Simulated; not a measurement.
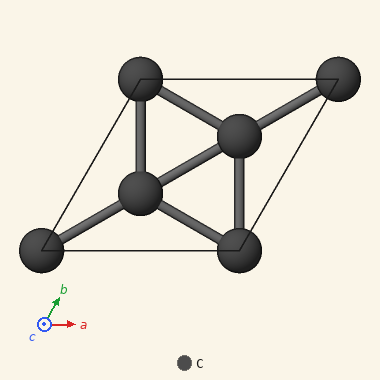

The system is C (R-3m, No. 166; 12 atoms in the cell); the picture shows the reference structure. 
- Gamma surface: rigid slide across a plane, one fault a cell; the plane is (0 0 1) of the conventional cell.
- Places are given modulo a cell vector. The map is drawn in real space over the plane of the slide.
- Nothing is relaxed (rigid halves, spacing across the cut fixed).
- The scan uses a 6 × 6 grid; 10 points were computed and 26 follow by symmetry.
- Energies: mJ/m², counted from the perfect crystal.
- 34 points of the grid have a gap on the k-mesh.
- The calculation used DFT PBEsol+D3(BJ), scalar-relativistic, plane waves, PAW. Settings: cutoff 520 eV, k-mesh 15×15×2 in the order of the run's cell vectors, gaussian smearing 0.03 eV, no spin polarisation.

Its coordinates:

```yaml
crystal:
  lattice:
    - [-1.22895, -2.12860, 0.00000]
    - [1.22895, -2.12860, 0.00000]
    - [0.00000, 0.00000, 20.41937]
  atoms:
    - { symbol: C, position: [0.00000, 0.00000, 0.91403] }
    - { symbol: C, position: [0.33333, 0.33333, 0.24737] }
    - { symbol: C, position: [0.66667, 0.66667, 0.58070] }
    - { symbol: C, position: [0.00000, 0.00000, 0.75257] }
    - { symbol: C, position: [0.33333, 0.33333, 0.08590] }
    - { symbol: C, position: [0.66667, 0.66667, 0.41923] }
    - { symbol: C, position: [0.00000, 0.00000, 0.08587] }
    - { symbol: C, position: [0.33333, 0.33333, 0.41921] }
    - { symbol: C, position: [0.66667, 0.66667, 0.75254] }
    - { symbol: C, position: [0.00000, 0.00000, 0.58073] }
    - { symbol: C, position: [0.33333, 0.33333, 0.91406] }
    - { symbol: C, position: [0.66667, 0.66667, 0.24739] }
```

Range: slide along a1 from 0.000 to 0.833; slide along a2 from 0.000 to 0.833.

**Predict the map.**

The lowest grid point is at (2/6, 2/6) of the cell vectors, −43.2 mJ/m² from the perfect crystal. The reference structure, at (0/6, 0/6) of the cell vectors, is a maximum of this map. There is a further well near (4/6, 4/6) of the cell vectors (5.5 mJ/m² above the lowest at that grid point). The highest grid point, (0/6, 0/6) of the cell vectors, lies 43.2 mJ/m² above the lowest. On the interpolated surface the easiest way out of the lowest well to the well at about (0.61, 0.61) of the cell vectors passes a barrier of about 6 mJ/m².

| slide along a2 ↓, slide along a1 → | 0/6 | 1/6 | 2/6 | 3/6 | 4/6 | 5/6 |
| --- | --- | --- | --- | --- | --- | --- |
| 5/6 | −9.9 | −9.9 | −23.8 | −36.2 | −36.2 | −23.8 |
| 4/6 | −28.7 | −24.5 | −28.7 | −36.2 | −37.7 | −36.2 |
| 3/6 | −37.4 | −38.4 | −38.4 | −37.4 | −36.2 | −36.2 |
| 2/6 | −28.7 | −38.4 | −43.2 | −38.4 | −28.7 | −23.8 |
| 1/6 | −9.9 | −24.5 | −38.4 | −38.4 | −24.5 | −9.9 |
| 0/6 | 0.0 | −9.9 | −28.7 | −37.4 | −28.7 | −9.9 |

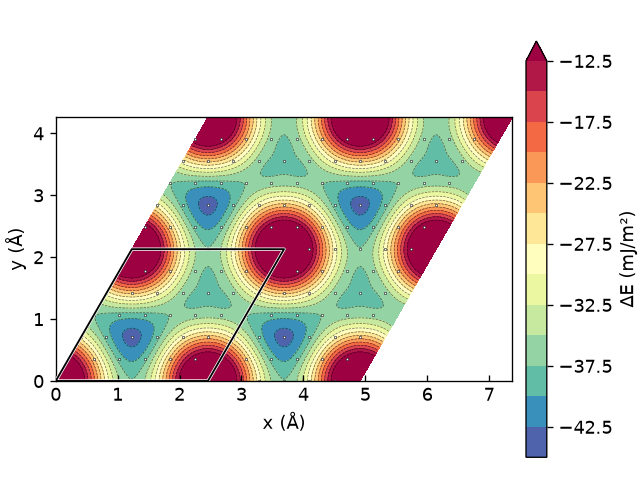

The picture shows filled contours, dots at the grid points, the outline of one cell of the 2 × 2 shown, one colour for all values above the top of the scale. Between grid points the surface is interpolated.

Each point was launched as `dft run input.yaml --threads 2 --pin off --max-ram 4096MiB --backend cpu --events-out ev --progress --plain --runs-dir out`. The whole map (10 points run) took 13 min on 2 threads of Arm Neoverse N1, on a shared host.

PAW datasets: the set soft_1.
